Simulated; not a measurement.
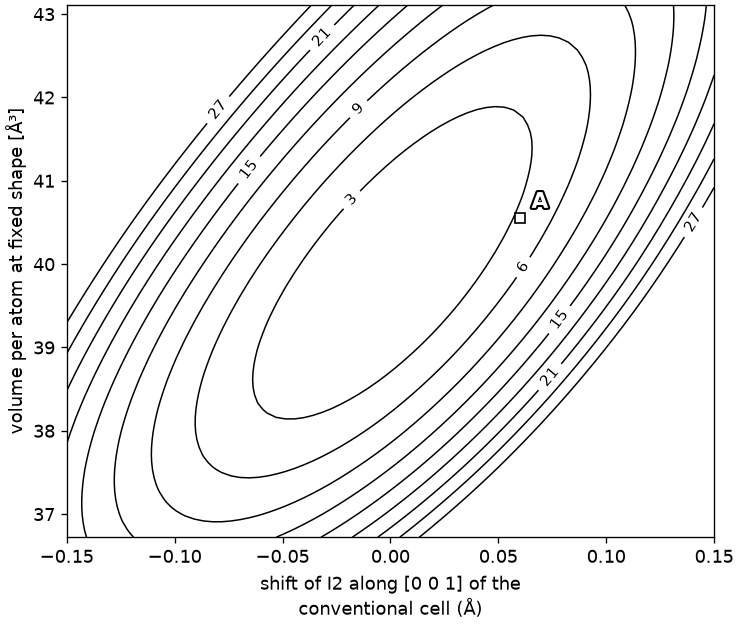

MgI2 (P-3m1, No. 164; 3 atoms in the cell). 
- The energy is mapped over a free internal coordinate and the cell.
- The first coordinate is: shift of I2 along [0 0 1] of the conventional cell, Cartesian (0 0 1), its symmetry partners moved as symmetry demands (measured in the relaxed cell); the second: volume per atom at fixed shape.
- Nothing is relaxed (all other coordinates fixed).
- Grid: 11 × 11 points.
- Points are written as (first, second).
- Energies: meV/atom, counted from the lowest grid point.
- All numbers below come from DFT PBE, scalar-relativistic, plane waves, PAW. Settings: cutoff 520 eV, k-mesh 6×6×4 in the order of the run's cell vectors, gaussian smearing 0.05 eV, no spin polarisation.

Drawn: contour lines labelled in meV/atom (none above 27), the point A. Between grid points the surface is interpolated.

Question: Is A at rest? If not, where is it pushed?

Answer: A, at (0.06 Å, 40.55 Å³), is not a stationary point. The computed force is 143 meV/atom for each Å towards smaller values of the first coordinate and 2.6 meV/atom for each Å³ towards larger values of volume per atom at fixed shape.

The run behind this (3 atoms in its input) needed 3.5 min (wall time) on one thread of AMD EPYC 9R45 (Zen 5). Command: `dft run input.yaml --threads 1 --pin off --max-ram 2048MiB --backend cpu --events-out ev --progress --plain --runs-dir out`. The host was shared, so the time is rough. The program was a development build.
